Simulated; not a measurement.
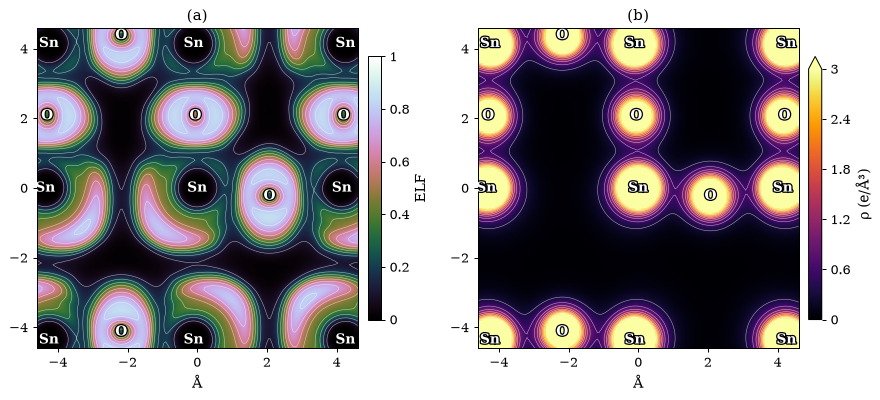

The picture shows: K2Sn2O3. (a) ELF; (b) valence pseudo-density on the (100) plane of the conventional cell.

Space group I2₁3; a cell that goes back to a database of computed crystals (as listed there, or changed since), not necessarily the ambient phase; started from the database_199 prototype, which need not be the ambient phase.

The calculation used an electronic-structure code, DFT PBE, scalar-relativistic, plane waves, PAW.

```
K Sn O
1.0
     8.50996    0.00000    0.00000
     0.00000    8.50996    0.00000
     0.00000    0.00000    8.50996
K Sn O
8 8 12
Direct
  0.24129 0.75871 0.25871
  0.74129 0.25871 0.75871
  0.75871 0.25871 0.24129
  0.25871 0.75871 0.74129
  0.25871 0.24129 0.75871
  0.75871 0.74129 0.25871
  0.24129 0.24129 0.24129
  0.74129 0.74129 0.74129
  0.00611 0.00611 0.00611
  0.50611 0.50611 0.50611
  0.49389 0.00611 0.99389
  0.99389 0.50611 0.49389
  0.99389 0.49389 0.00611
  0.49389 0.99389 0.50611
  0.00611 0.99389 0.49389
  0.50611 0.49389 0.99389
  0.25000 0.97915 0.00000
  0.75000 0.47915 0.50000
  0.25000 0.02085 0.50000
  0.75000 0.52085 0.00000
  0.50000 0.25000 0.02085
  0.00000 0.75000 0.52085
  0.97915 0.00000 0.25000
  0.47915 0.50000 0.75000
  0.02085 0.50000 0.25000
  0.52085 0.00000 0.75000
  0.00000 0.25000 0.97915
  0.50000 0.75000 0.47915
```

> Read the bonding off the picture.

Atoms in the plane: Sn and O.
Sn–O (2.09 Å): ρ at the midpoint is about 0.61 e/Å³; the ELF peaks at about 0.80 in the valence shell of O, 0.6 Å from its nucleus, and is about 0.20 at the midpoint (no shared electron pair shows on this line).
Between the atoms the lowest density in this plane is 0.01 e/Å³.
The ELF also peaks beside Sn, away from the bonds: lone-pair regions.

Run time: the PBE cell relaxation behind this (14 atoms in its input) took 7.9 min of wall time on one thread of Arm Neoverse V2, with a peak memory of 0.67 GiB. Command: `dft run input.yaml --threads 1 --pin off --max-ram 2560MiB --backend cpu --events-out ev --progress --plain --runs-dir out`. The host was shared, and the program was a development build.
